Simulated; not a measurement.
System: NiI₂, space group R-3m (No. 166), 3 atoms in the cell.

```xyz
3
Lattice="3.9492 0.0000 0.0000 -1.9746 3.4201 0.0000 -1.9746 1.1400 6.6344" Properties=species:S:1:pos:R:3 pbc="T T T"
Ni    0.0000    0.0000    0.0000
I    -1.9746    3.4201    4.9758
I     1.9746    1.1400    1.6586
```

Method: DFT with PBE, PAW plane waves, no spin polarisation, 10×10×10 k mesh, 420 eV cutoff.

Predict the main features of the band structure. The path is Γ–T–H2–H0–L–Γ–S0–S2–F–Γ.

A metal: bands cross the Fermi level along this path. The last band that the electron count would fill rises to 0.44 eV above the Fermi level at T, leaving holes there, and the next band dips to 0.14 eV below it between H0 and L, holding electrons: an overlap of 0.58 eV. At F the nearest levels lie 0.92 eV below and 0.29 eV above the Fermi level.

The run has no spin polarisation, so a magnetic state may lie lower. The atoms aren't at rest in this cell (largest force 1.0 eV/Å), so the relaxed material can differ.

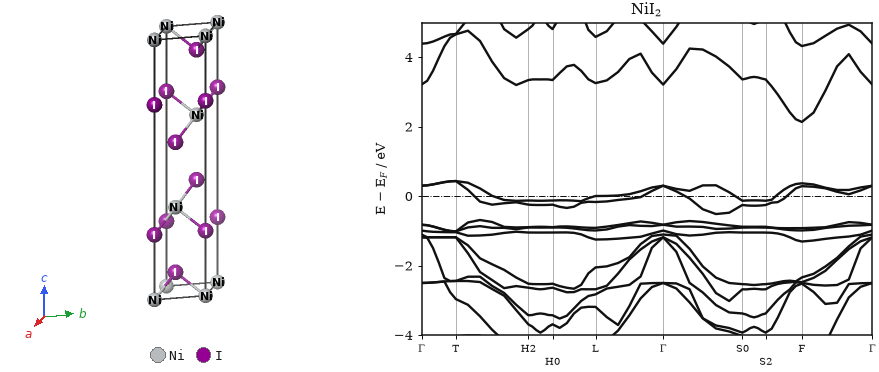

Band structure, beside the structure. Energies are counted from the Fermi level. The path runs straight from each named point to the next. The path has few k points, so lines between them are rough.

Time and hardware: the run behind this (3 atoms in its input) took 72 s of wall time on one thread (processor not recorded). The program was a development build.
